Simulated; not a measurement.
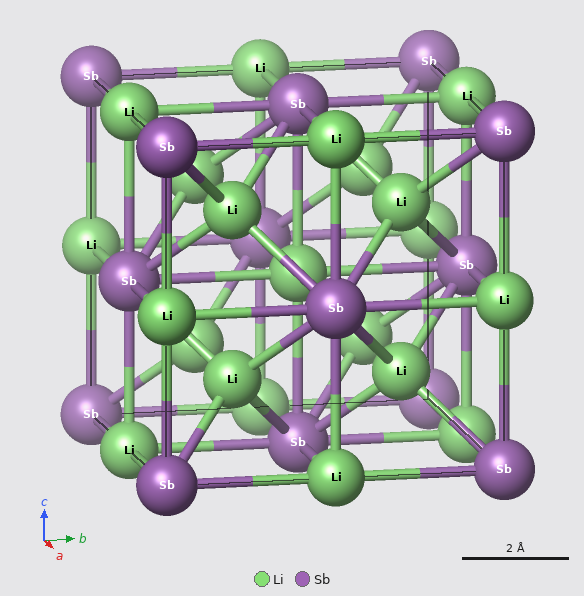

Crystal structure, ball-and-stick style, seen slightly off an axis. The frame is the conventional unit cell; atoms at its boundary are shown with their periodic copies.

Lattice: a = 6.531 Å, b = 6.531 Å, c = 6.531 Å, α = 90.00°, β = 90.00°, γ = 90.00°.

A stick is drawn for Li–Sb up to 3.47 Å (cut-off distances).

The composition is Li3Sb.

**What are the crystal system and the lattice centring?**

Face-centred cubic.

**Space group?**

Fm-3m (No. 225), with Li on 4b, Li on 8c and Sb on 4a.

**Give the prototype.**

D0₃ (BiF₃ or Fe₃Al type).

**How far does the bonding extend?**

The bonds build a three-dimensional framework.

Starting structure: a structure based on an entry of the Crystallography Open Database. The cell was then strained or its atoms displaced on purpose. The program was used for an electronic-structure calculation on it.

Cost: the PBEsol single point behind this (4 atoms in its input) took 1.2 s of wall time on 4 threads (processor not recorded). The program was a development build.
